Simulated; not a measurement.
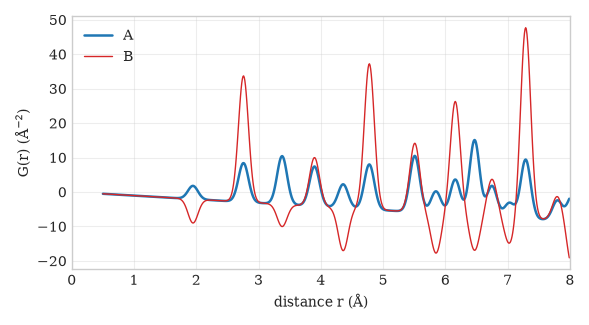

Two calculated pair distribution functions of the same structure of SrTiO3, one with X-ray weights (atomic numbers) and one with neutron weights (tabulated coherent scattering lengths, natural isotope mix where the element has one), both with peak width σ = 0.08 Å. Basis of the simulation: the input geometry of an electronic-structure calculation (not necessarily at equilibrium).

```
Sr Ti O
1.0
     3.89900    0.00000    0.00000
     0.00000    3.89900    0.00000
     0.00000    0.00000    3.89900
Sr Ti O
1 1 3
Direct
  0.50000 0.50000 0.50000
  0.00000 0.00000 0.00000
  0.50000 0.00000 0.00000
  0.00000 0.50000 0.00000
  0.00000 0.00000 0.50000
```

Which curve is the neutron PDF?

Curve B is the neutron PDF and A the X-ray PDF. The weight that changes most is that of O–O (first at 2.76 Å): 0.08 for X-rays, 0.69 for neutrons. The scattering length of Ti is negative, so pairs with the other elements point downwards in the neutron curve.

Give the weight with which each partial g(r) enters the total (Faber–Ziman weights, summing to 1).

```tsv
pair	X-ray	neutron
Sr–Sr	0.20	0.11
Sr–Ti	0.24	-0.11
Sr–O	0.26	0.55
Ti–Ti	0.07	0.03
Ti–O	0.15	-0.27
O–O	0.08	0.69
```

Scattering lengths used: Sr 7.02 fm, Ti -3.44 fm, O 5.80 fm.

Time and hardware: the calculation behind this (5 atoms in its input) took 3.8 s (wall time) on 2 threads of Arm Neoverse V2, with a peak memory of 0.38 GiB. The command was `dft run input.yaml --threads 2 --pin off --max-ram 5120MiB --backend cpu --events-out ev --progress --plain --runs-dir out`. The host was shared, so the time is rough. The program was a development build.
